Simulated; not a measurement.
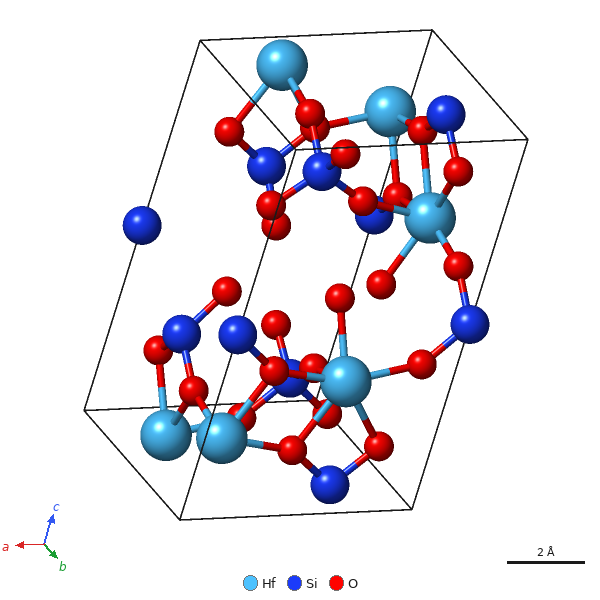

The crystal in a ball-and-stick representation, seen from a general direction. The parallelepiped is the supercell. The host is HfSiO₄, in a cell of 36 sites, and the cell is neutral.

### Which defect is modelled here, and what are its neighbours?

A hafnium vacancy. Around the empty site lie eight O at about 2.2 to 2.5 Å.

Computational set-up: unnamed code, DFT PBE, scalar-relativistic, plane waves, PAW, plane-wave cutoff 420 eV, a 2×2×2 sampling of the Brillouin zone, Gaussian smearing of 0.02 eV, collinear spins.

### Is there a net moment in the defective cell?

Yes, a net moment of 4.0 μB per cell in this solution, though bands are partly filled on the k-mesh, so it needn't be a moment of the defect.

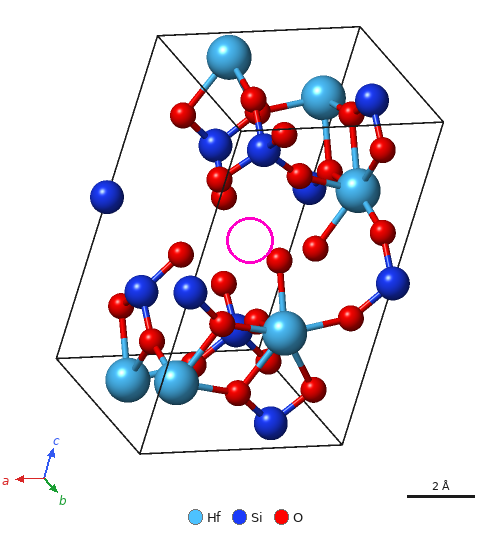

The same cell with a ring at the defect's site.

The atoms were relaxed in the host's cell with DFT PBE, scalar-relativistic, plane waves, PAW.

Timing: the PBE relaxation behind this (35 atoms in its input) took 1.8 min on 8 threads of Arm Neoverse V2, with a peak memory of 2.9 GiB. The machine was shared, and the program was a development build.
